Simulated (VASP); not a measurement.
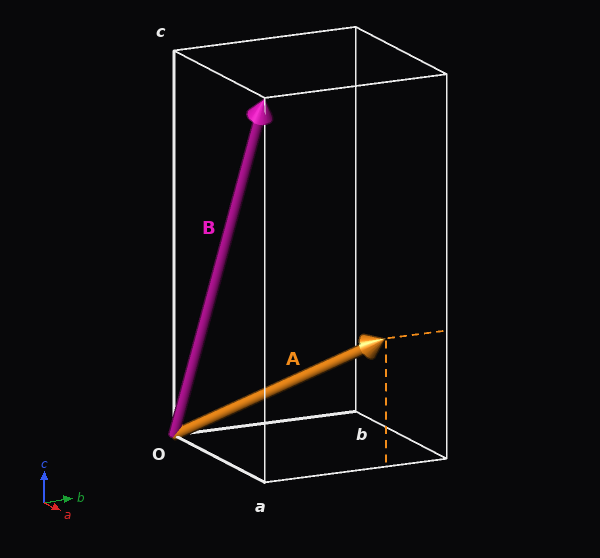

Crystal: SnF4, an entry of the Crystallography Open Database, as set up for an electronic-structure calculation. Each arrow starts at a corner of the unit cell and ends on its surface; where a tip isn't a corner, dashed lines run from it parallel to the axes. Symmetry computed with spglib at a tolerance of 0.002 Å; standard conventional cell.

a = 4.050 Å, b = 4.050 Å, c = 7.930 Å, α = 90.00°, β = 90.00°, γ = 90.00°.

### Give [uvw] of each arrow.

Arrow A runs from (0, 0, 0) to (1, 2/3, 1/3), so [3 2 1]; Arrow B runs from (0, 0, 0) to (1, 0, 1), so [1 0 1].

### How long is the vector ua + vb + wc in each case, and what angles do the directions make?

A 16.617 Å; B 8.904 Å. A–B: 40.7°.

The PBE single point behind this (5 atoms in its input) took 4.7 min (wall time) on one MPI rank of AMD EPYC 7R43 (Zen 3). The command was `mpirun -np 1 vasp_std > vasp.out`. The host was shared with other jobs, which can slow a run.
